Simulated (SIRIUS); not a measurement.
# MgS (F-43m) in SIRIUS: convergence with empty bands

Aim: find how far empty bands must go before the results for MgS settle, at PBE. This setting moves, with any that are tied to it; all else stays.

Everything below comes from runs of SIRIUS 7.10.0. Logs are shortened: lines on timing, memory, paths and dates and some standing lists are left out, and cuts for length are marked. The log counts tension as positive stress, the text compression.

## 1. The structure

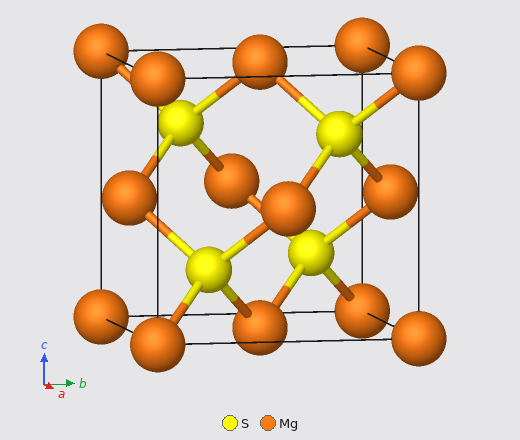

The structure, seen slightly off an axis (sulfur yellow, magnesium orange).

The cell comes from a database or a generator and needn't be the stable form of this composition.

## 2. With empty bands 1

Input file sirius.json:

```json
{
  "control": {
    "processing_unit": "cpu",
    "verbosity": 2,
    "num_bands_to_print": 9,
    "print_forces": true,
    "print_stress": true
  },
  "parameters": {
    "electronic_structure_method": "pseudopotential",
    "xc_functionals": ["XC_GGA_X_PBE", "XC_GGA_C_PBE"],
    "gk_cutoff": 9.2,
    "pw_cutoff": 18.4,
    "ngridk": [8, 8, 8],
    "shiftk": [0, 0, 0],
    "smearing": "gaussian",
    "smearing_width": 0.0018374661,
    "num_bands": 9,
    "num_mag_dims": 0,
    "num_dft_iter": 100,
    "energy_tol": 1e-08,
    "density_tol": 1e-06
  },
  "iterative_solver": {
    "type": "davidson",
    "min_tolerance": 1e-10
  },
  "mixer": {
    "type": "anderson",
    "beta": 0.7,
    "max_history": 8
  },
  "settings": {
    "tol_ne": 1e-10
  },
  "unit_cell": {
    "lattice_vectors": [
      [0.0, 5.353820966639, 5.353820966639],
      [5.353820966639, 0.0, 5.353820966639],
      [5.353820966639, 5.353820966639, 0.0]
    ],
    "atom_coordinate_units": "lattice",
    "atom_types": ["S", "Mg"],
    "atom_files": {
      "S": "S.json",
      "Mg": "Mg.json"
    },
    "atoms": {
      "S": [
        [0.25, 0.25, 0.25]
      ],
      "Mg": [
        [0.0, 0.0, 0.0]
      ]
    }
  }
}
```

Potentials or basis: SG15 1.2 PBE (norm-conserving).

The run is started by

```bash
upf_to_json S_ONCV_PBE-1.2.upf
upf_to_json Mg_ONCV_PBE-1.2.upf
OMP_NUM_THREADS=1 sirius.scf --input=sirius.json --output=out.json --task=0
```

Run time: 36 s. Hardware: 1 thread of Arm Neoverse V1, shared host; peak memory 0.24 GiB.

What came out:

```
Free energy            : -1759.4145 eV
Pressure               : 0.9 GPa
Band gap on the k mesh : 3.43 eV
```

## 3. With empty bands 2

Edit sirius.json of step 2 so:

```diff
@@ -4,3 +4,3 @@
     "verbosity": 2,
-    "num_bands_to_print": 9,
+    "num_bands_to_print": 10,
     "print_forces": true,
@@ -17,3 +17,3 @@
     "smearing_width": 0.0018374661,
-    "num_bands": 9,
+    "num_bands": 10,
     "num_mag_dims": 0,
@@ -37,6 +37,7 @@
     "lattice_vectors": [
-      [0.0, 5.353820966639, 5.353820966639],
-      [5.353820966639, 0.0, 5.353820966639],
-      [5.353820966639, 5.353820966639, 0.0]
+      [0.0, 0.707106781187, 0.707106781187],
+      [0.707106781187, 0.0, 0.707106781187],
+      [0.707106781187, 0.707106781187, 0.0]
     ],
+    "lattice_vectors_scale": 7.5714462215,
     "atom_coordinate_units": "lattice",
```

Potentials or basis: SG15 1.2 PBE (norm-conserving).

The run is started by

```bash
upf_to_json S_ONCV_PBE-1.2.upf
upf_to_json Mg_ONCV_PBE-1.2.upf
OMP_NUM_THREADS=1 sirius.scf --input=sirius.json --output=out.json --task=0
```

It took 35 s on 1 thread of Arm Neoverse V1, shared host; peak memory 0.23 GiB.

The run converged. Its results:

- Free energy: -1759.4145 eV
- Pressure: 0.9 GPa
- Band gap on the k mesh: 3.43 eV

## 4. With empty bands 3

Edit sirius.json of step 3 so:

```diff
@@ -4,3 +4,3 @@
     "verbosity": 2,
-    "num_bands_to_print": 10,
+    "num_bands_to_print": 11,
     "print_forces": true,
@@ -17,3 +17,3 @@
     "smearing_width": 0.0018374661,
-    "num_bands": 10,
+    "num_bands": 11,
     "num_mag_dims": 0,
@@ -37,7 +37,6 @@
     "lattice_vectors": [
-      [0.0, 0.707106781187, 0.707106781187],
-      [0.707106781187, 0.0, 0.707106781187],
-      [0.707106781187, 0.707106781187, 0.0]
+      [0.0, 5.353820966639, 5.353820966639],
+      [5.353820966639, 0.0, 5.353820966639],
+      [5.353820966639, 5.353820966639, 0.0]
     ],
-    "lattice_vectors_scale": 7.5714462215,
     "atom_coordinate_units": "lattice",
```

The run is started by

```bash
upf_to_json S_ONCV_PBE-1.2.upf
upf_to_json Mg_ONCV_PBE-1.2.upf
OMP_NUM_THREADS=1 sirius.scf --input=sirius.json --output=out.json --task=0
```

Wall time 42 s (1 thread of Arm Neoverse V1, shared host); peak memory 0.24 GiB.

Results (log left out):

- Free energy: -1759.4145 eV
- Pressure: 0.9 GPa
- Band gap on the k mesh: 3.43 eV

## 5. With empty bands 4

Edit sirius.json of step 4 so:

```diff
@@ -4,3 +4,3 @@
     "verbosity": 2,
-    "num_bands_to_print": 11,
+    "num_bands_to_print": 12,
     "print_forces": true,
@@ -17,3 +17,3 @@
     "smearing_width": 0.0018374661,
-    "num_bands": 11,
+    "num_bands": 12,
     "num_mag_dims": 0,
@@ -37,6 +37,7 @@
     "lattice_vectors": [
-      [0.0, 5.353820966639, 5.353820966639],
-      [5.353820966639, 0.0, 5.353820966639],
-      [5.353820966639, 5.353820966639, 0.0]
+      [0.0, 0.707106781187, 0.707106781187],
+      [0.707106781187, 0.0, 0.707106781187],
+      [0.707106781187, 0.707106781187, 0.0]
     ],
+    "lattice_vectors_scale": 7.5714462215,
     "atom_coordinate_units": "lattice",
```

The run is started by

```bash
upf_to_json S_ONCV_PBE-1.2.upf
upf_to_json Mg_ONCV_PBE-1.2.upf
OMP_NUM_THREADS=1 sirius.scf --input=sirius.json --output=out.json --task=0
```

Wall time 43 s (1 thread of Arm Neoverse V1, shared host); peak memory 0.24 GiB.

It converged, with:

```yaml
Free_energy: -1759.4145 eV
Pressure: 0.9 GPa
Band_gap_on_the_k_mesh: 3.43 eV
```

## 6. With empty bands 6

Edit sirius.json of step 5 so:

```diff
@@ -4,3 +4,3 @@
     "verbosity": 2,
-    "num_bands_to_print": 12,
+    "num_bands_to_print": 14,
     "print_forces": true,
@@ -17,3 +17,3 @@
     "smearing_width": 0.0018374661,
-    "num_bands": 12,
+    "num_bands": 14,
     "num_mag_dims": 0,
```

Potentials or basis: SG15 1.2 PBE (norm-conserving).

The run is started by

```bash
upf_to_json S_ONCV_PBE-1.2.upf
upf_to_json Mg_ONCV_PBE-1.2.upf
OMP_NUM_THREADS=1 sirius.scf --input=sirius.json --output=out.json --task=0
```

It took 50 s on 1 thread of Arm Neoverse V1, shared host; peak memory 0.24 GiB.

Results (log left out):

```yaml
Free_energy: -1759.4145 eV
Pressure: 0.9 GPa
Band_gap_on_the_k_mesh: 3.43 eV
```

## 7. With empty bands 10

Edit sirius.json of step 6 so:

```diff
@@ -4,3 +4,3 @@
     "verbosity": 2,
-    "num_bands_to_print": 14,
+    "num_bands_to_print": 18,
     "print_forces": true,
@@ -17,3 +17,3 @@
     "smearing_width": 0.0018374661,
-    "num_bands": 14,
+    "num_bands": 18,
     "num_mag_dims": 0,
@@ -37,7 +37,6 @@
     "lattice_vectors": [
-      [0.0, 0.707106781187, 0.707106781187],
-      [0.707106781187, 0.0, 0.707106781187],
-      [0.707106781187, 0.707106781187, 0.0]
+      [0.0, 5.353820966639, 5.353820966639],
+      [5.353820966639, 0.0, 5.353820966639],
+      [5.353820966639, 5.353820966639, 0.0]
     ],
-    "lattice_vectors_scale": 7.5714462215,
     "atom_coordinate_units": "lattice",
```

The run is started by

```bash
upf_to_json S_ONCV_PBE-1.2.upf
upf_to_json Mg_ONCV_PBE-1.2.upf
OMP_NUM_THREADS=1 sirius.scf --input=sirius.json --output=out.json --task=0
```

Wall time 62 s (1 thread of Arm Neoverse V1, shared host); peak memory 0.25 GiB.

Results (log left out):

```yaml
Free_energy: -1759.4145 eV
Pressure: 0.9 GPa
Band_gap_on_the_k_mesh: 3.43 eV
```

## 8. With empty bands 16

Edit sirius.json of step 7 so:

```diff
@@ -4,3 +4,3 @@
     "verbosity": 2,
-    "num_bands_to_print": 18,
+    "num_bands_to_print": 24,
     "print_forces": true,
@@ -17,3 +17,3 @@
     "smearing_width": 0.0018374661,
-    "num_bands": 18,
+    "num_bands": 24,
     "num_mag_dims": 0,
```

Potentials or basis: SG15 1.2 PBE (norm-conserving).

The run is started by

```bash
upf_to_json S_ONCV_PBE-1.2.upf
upf_to_json Mg_ONCV_PBE-1.2.upf
OMP_NUM_THREADS=1 sirius.scf --input=sirius.json --output=out.json --task=0
```

The program printed:

```text
[info] SIRIUS version : 7.10.0
[info] number of MPI ranks           : 1
[info] MPI grid                      : 1 1
[info] maximum number of OMP threads : 1
[fft] FFT context for density and potential
[fft] =====================================
[fft]   comm size                             : 1
[fft]   plane wave cutoff                     : 18.4
[fft]   grid size                             : 48 48 48   total : 110592
[fft]   grid limits                           : -23 24   -23 24   -23 24
[fft]   number of G-vectors within the cutoff : 16156
[fft]   local number of G-vectors             : 16156
[fft]   number of G-shells                    : 874
[fft] FFT context for coarse grid
[fft] =====================================
[fft]   comm size                             : 1
[fft]   plane wave cutoff                     : 18.4
[fft]   grid size                             : 48 48 48   total : 110592
[fft]   grid limits                           : -23 24   -23 24   -23 24
[fft]   number of G-vectors within the cutoff : 16156
[fft]   local number of G-vectors             : 16156
[fft]   number of G-shells                    : 874
[unit cell] lattice vectors
[unit cell]   a1 :       0.0000000000      5.3538209666      5.3538209666
[unit cell]   a2 :       5.3538209666      0.0000000000      5.3538209666
[unit cell]   a3 :       5.3538209666      5.3538209666      0.0000000000
[unit cell] reciprocal lattice vectors
[unit cell]   b1 :      -0.5867944919      0.5867944919      0.5867944919
[unit cell]   b2 :       0.5867944919     -0.5867944919      0.5867944919
[unit cell]   b3 :       0.5867944919      0.5867944919     -0.5867944919
[unit cell] unit cell volume :       306.91741247 [a.u.^3]
[unit cell] 1/sqrt(omega)    :         0.05708069
[unit cell] MT volume        :         0.00000000 ( 0.00%)
[unit cell] IT volume        :       306.91741247 (100.00%)
[unit cell] number of atom types : 2
[unit cell] type id : 0 symbol :  S mt_radius :   6.010000 num_atoms : 1
[unit cell] type id : 1 symbol : Mg mt_radius :   6.010000 num_atoms : 1
[unit cell] total number of atoms : 2
[unit cell] number of symmetry classes : 2
[unit cell] number of PAW atoms : 0
[unit cell] atom id  type id  class id             position                      vector_field
[unit cell] ------------------------------------------------------------------------------------------
[unit cell]      0        0        0      0.25000   0.25000   0.25000      0.00000   0.00000   0.00000
[unit cell]      1        1        1      0.00000   0.00000   0.00000      0.00000   0.00000   0.00000
[unit cell] atom id         position (Cartesian, a.u.)
[unit cell] ---------------------------------------------
[unit cell]      0       2.676910    2.676910    2.676910
[... 337 lines left out ...]
[find] Energy
[find] --------------------------------------------------------------------------------
[find] valence_eval_sum               :     -13.46637984
[find] <rho|V^{XC}>                   :     -12.02095357
[find] <rho|E^{XC}>                   :      -9.25067177
[find] <mag|B^{XC}>                   :       0.00000000
[find] <rho|V^{H}>                    :      40.70183480
[find] one-electron contribution      :     -42.14726107 (Ha),     -84.29452214 (Ry)
[find] hartree contribution           :      20.35091740
[find] xc contribution                :      -9.25067177
[find] ewald contribution             :     -33.61027400
[find] PAW contribution               :       0.00000000
[find] smearing (-TS)                 :      -0.00000000
[find] SCF correction                 :      -0.00000002
[find] Total energy                   :     -64.65728946 (Ha),    -129.31457893 (Ry)
[find] Free energy (E-TS)             :     -64.65728946 (Ha),    -129.31457893 (Ry)
[find] band gap (eV)                  :       3.43225317
[find] Efermi                         :       0.16175506
[find] iteration : 13, RMS : 7.667284366301e-10, energy difference : -1.307398633799e-12
[find] Hartree energy of density residual : 4.845155777487e-17
[find] bands are converged : true
[find] iterative solver converged : true
[find] converged after 14 SCF iterations!
[find] Charges and magnetic moments
[find] --------------------------------------------------------------------------------
[find] total charge          : 16.000000
[find] Energy
[find] --------------------------------------------------------------------------------
[find] valence_eval_sum               :     -13.46637984
[find] <rho|V^{XC}>                   :     -12.02095357
[find] <rho|E^{XC}>                   :      -9.25067177
[find] <mag|B^{XC}>                   :       0.00000000
[find] <rho|V^{H}>                    :      40.70183480
[find] one-electron contribution      :     -42.14726107 (Ha),     -84.29452214 (Ry)
[find] hartree contribution           :      20.35091740
[find] xc contribution                :      -9.25067177
[find] ewald contribution             :     -33.61027400
[find] PAW contribution               :       0.00000000
[find] smearing (-TS)                 :      -0.00000000
[find] SCF correction                 :      -0.00000002
[find] Total energy                   :     -64.65728946 (Ha),    -129.31457893 (Ry)
[find] Free energy (E-TS)             :     -64.65728946 (Ha),    -129.31457893 (Ry)
[find] band gap (eV)                  :       3.43225317
[find] Efermi                         :       0.16175506
[ground_state] === stress tensor components [kbar] ===
[ground_state] === stress_kin ===
[ground_state] -18276.445363   -0.000000    0.000000
[ground_state]    -0.000000-18276.445363    0.000000
[ground_state]     0.000000    0.000000-18276.445363
[ground_state] === stress_har ===
[ground_state] -6502.776302   -0.000000    0.000000
[ground_state]    -0.000000-6502.776302    0.000000
[ground_state]     0.000000    0.000000-6502.776302
[ground_state] === stress_ewald ===
[ground_state] 10739.569572    0.000000    0.000000
[ground_state]     0.00000010739.569572   -0.000000
[ground_state]     0.000000   -0.00000010739.569572
[ground_state] === stress_vloc ===
[ground_state] 12858.776818    0.000000   -0.000000
[ground_state]     0.00000012858.776818   -0.000000
[ground_state]    -0.000000   -0.00000012858.776818
[ground_state] === stress_xc ===
[ground_state]  2802.125635    0.000000   -0.000000
[ground_state]     0.000000 2802.125635   -0.000000
[ground_state]    -0.000000   -0.000000 2802.125635
[ground_state] === stress_nonloc ===
[ground_state] -1630.591406   -0.000000    0.000000
[ground_state]    -0.000000-1630.591406    0.000000
[ground_state]     0.000000    0.000000-1630.591406
[ground_state] === stress_us_nl ===
[ground_state] -1630.591406   -0.000000    0.000000
[ground_state]    -0.000000-1630.591406    0.000000
[ground_state]     0.000000    0.000000-1630.591406
[ground_state] === stress_total ===
[ground_state]    -9.341046    0.000000    0.000000
[ground_state]     0.000000   -9.341046   -0.000000
[ground_state]     0.000000   -0.000000   -9.341046
[ground_state] ==== total Forces in Ha/bohr =====
[ground_state] atom:    0, force:      -0.0000000      0.0000000      0.0000000
[ground_state] atom:    1, force:       0.0000000     -0.0000000      0.0000000
[ground_state] ==== ultrasoft contribution from Qij =====
[ground_state] atom:    0, force:       0.0000000      0.0000000      0.0000000
[ground_state] atom:    1, force:       0.0000000      0.0000000      0.0000000
[ground_state] ==== non-local contribution from Beta-projector =====
[ground_state] atom:    0, force:       0.0000000      0.0000000      0.0000000
[ground_state] atom:    1, force:       0.0000000      0.0000000      0.0000000
[ground_state] ==== contribution from local potential =====
[ground_state] atom:    0, force:       0.0000000      0.0000000      0.0000000
[ground_state] atom:    1, force:       0.0000000     -0.0000000      0.0000000
[ground_state] ==== contribution from core density =====
[ground_state] atom:    0, force:       0.0000000      0.0000000      0.0000000
[ground_state] atom:    1, force:       0.0000000      0.0000000      0.0000000
[ground_state] ==== Ewald forces from ions =====
[ground_state] atom:    0, force:      -0.0000000      0.0000000      0.0000000
[ground_state] atom:    1, force:       0.0000000      0.0000000      0.0000000
[~DFT_ground_state] local op. applied: 25581
[~DFT_ground_state] evp. work count: 4771.18
[~DFT_ground_state] number of iterative solver steps: 1444
```

Wall time 85 s (1 thread of Arm Neoverse V1, shared host); peak memory 0.26 GiB.

What came out:

```
Free energy            : -1759.4145 eV
Pressure               : 0.9 GPa
Band gap on the k mesh : 3.43 eV
```

## 9. Result

| empty bands | energy less the tightest run, at zero smearing (meV/atom) | SCF cycles | CPU time (s) | peak memory (GiB) |
| --- | --- | --- | --- | --- |
| 1 | 0.00 | 22 | 36 | 0.24 |
| 2 | 0.00 | 18 | 35 | 0.23 |
| 3 | 0.00 | 19 | 42 | 0.24 |
| 4 | 0.00 | 17 | 43 | 0.24 |
| 6 | 0.00 | 16 | 50 | 0.24 |
| 10 | 0.00 | 15 | 62 | 0.25 |
| 16 | 0.00 | 14 | 85 | 0.26 |

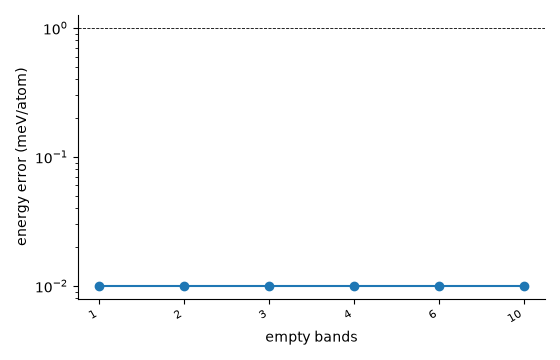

Size of the energy error against the tightest run, which is left out; errors under 0.01 meV/atom are drawn at 0.01, and the dashed line marks 1 meV/atom.

Against the tightest run, the energy stays within 1 meV/atom from 1 on. The tightest run that finished is the yardstick and may itself not be fully converged.
